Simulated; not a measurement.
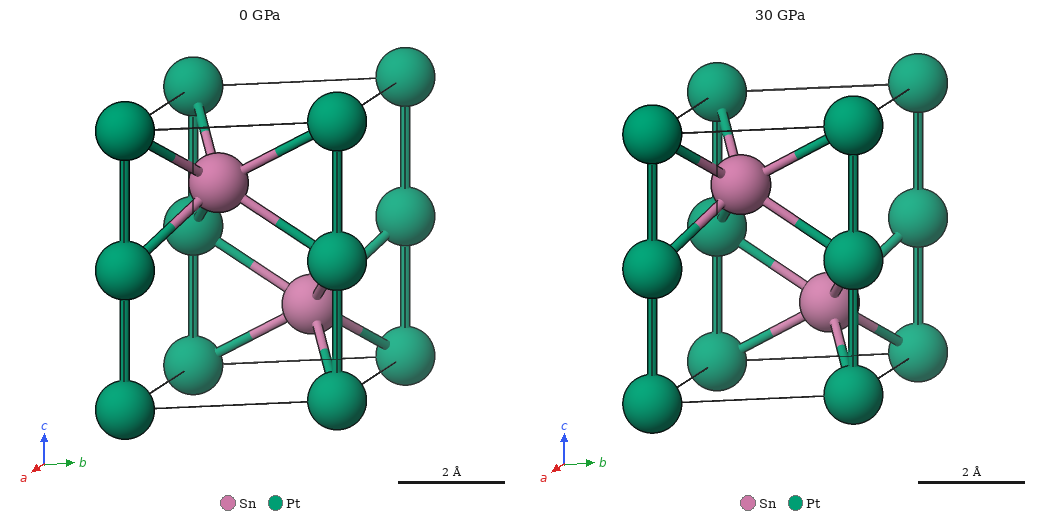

SnPt, nickel arsenide (NiAs) type, space group P6₃/mmc (No. 194), relaxed (cell and atoms) under a series of hydrostatic pressures; the conventional cell is drawn at the lowest and the highest, to one scale (sticks follow a distance rule). The start was a structure as deposited in the Crystallography Open Database.

Alike in all runs: unnamed code; functional PBEsol; potentials built-in PAW; cutoff 420 eV; k mesh 8 × 8 × 5 on the run's cell of 4 atoms; occupations fermi-dirac, width 0.05 eV; no spin polarisation; no spin-orbit coupling.

```tsv
pressure (GPa)	volume (Å³/atom)	a (Å)	c (Å)
0.0	20.033	4.124	5.440
2.0	19.772	4.104	5.423
5.0	19.413	4.076	5.398
10.0	?	?	?
20.0	18.051	3.965	5.303
30.0	17.383	3.909	5.254
```

Q: What equation of state do the given rows imply, and what volume does it predict for the missing row?

A: The fit gives V0 = 20.03 Å³/atom, B0 = 147 GPa and B0′ = 5.1, which puts the volume at 10.0 GPa at 18.90 Å³/atom. The run gave volume 18.895 Å³/atom; a 4.035 Å; c 5.361 Å.

Q: Which axis yields most up to 30 GPa?

A: The a axis: a −5.2 %, c −3.4 %, against −13.2 % in volume.

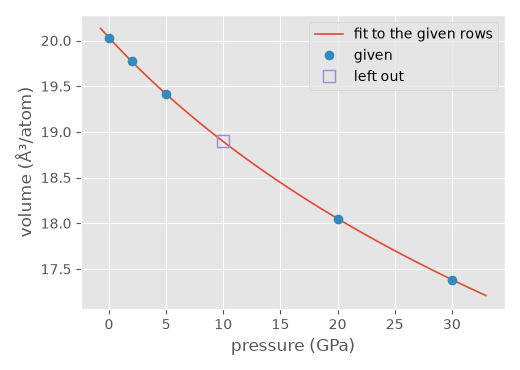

Volume against pressure, with the fit. The structure was kept in its own symmetry, so a change to another phase within this range wouldn't be seen.

Caveat: the plane-wave basis is chosen anew once the cell has moved, so the energies of steps on either side of that aren't comparable; spin-orbit coupling is left out, which matters for Pt, if less for volumes and forces than for levels.

Timing: 6 timed runs behind this (PBEsol cell relaxation; inputs of 4 atoms) took 11 to 20 s of wall time each (median 16 s), on 2 threads of Arm Neoverse V2. Launch command: `dft run input.yaml --threads 2 --pin off --max-ram 5632MiB --backend cpu --events-out ev --progress --plain --runs-dir out`. The hosts were shared, and the program was a development build.
